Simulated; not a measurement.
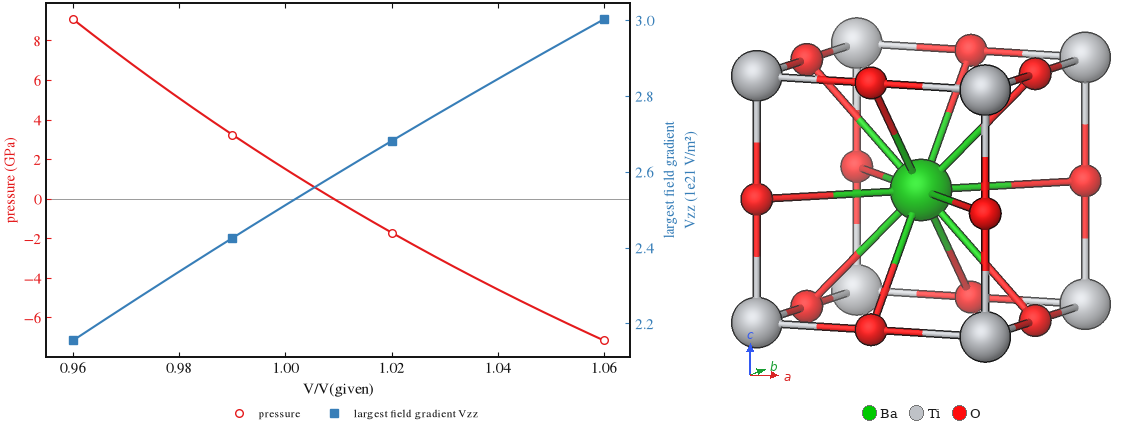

The picture above shows the pressure and largest field gradient Vzz against V/V(given) for BaTiO₃, space group Pm-3m (No. 221). The conventional cell is drawn beside the plot.

Cell as given: a = 4.007 Å, b = 4.007 Å, c = 4.007 Å, α = 90.00°, β = 90.00°, γ = 90.00°; 5 atoms.

Calculation: periodic Kohn-Sham DFT of a crystal at fixed atoms, scaled to the stated factor times the given cell; pressure positive in compression. Level: PBE.

| setting | value |
| --- | --- |
| method | all-electron PAW |
| relativity | scalar |
| k mesh | 8×8×8 |
| occupations | Fermi–Dirac |
| smearing width | 0.05 eV |
| nucleus | Gaussian |

V(given) is 12.87 Å³/atom.

The numbers behind the figure:

| V/V(given) | pressure (GPa) | largest field gradient Vzz (1e21 V/m²) |
| --- | --- | --- |
| 0.96 | 9.1 | 2.155 |
| 0.99 | 3.2 | 2.425 |
| 1.02 | −1.7 | 2.681 |
| 1.06 | −7.2 | 3.002 |

Limits of the calculation: field gradient without spin-orbit coupling on heavy atoms; no spin-orbit coupling on heavy atoms.

Run times: 4 timed runs behind this (inputs of 5 atoms) took 7.3 to 7.8 s of wall time each, on 2 threads of Intel Xeon 6975P-C (Granite Rapids). Launch command: `dft run input.yaml --threads 2 --pin off --max-ram 6144MiB --backend cpu --events-out ev --progress --plain --runs-dir out`. The hosts were shared with other jobs. The program was a development build.
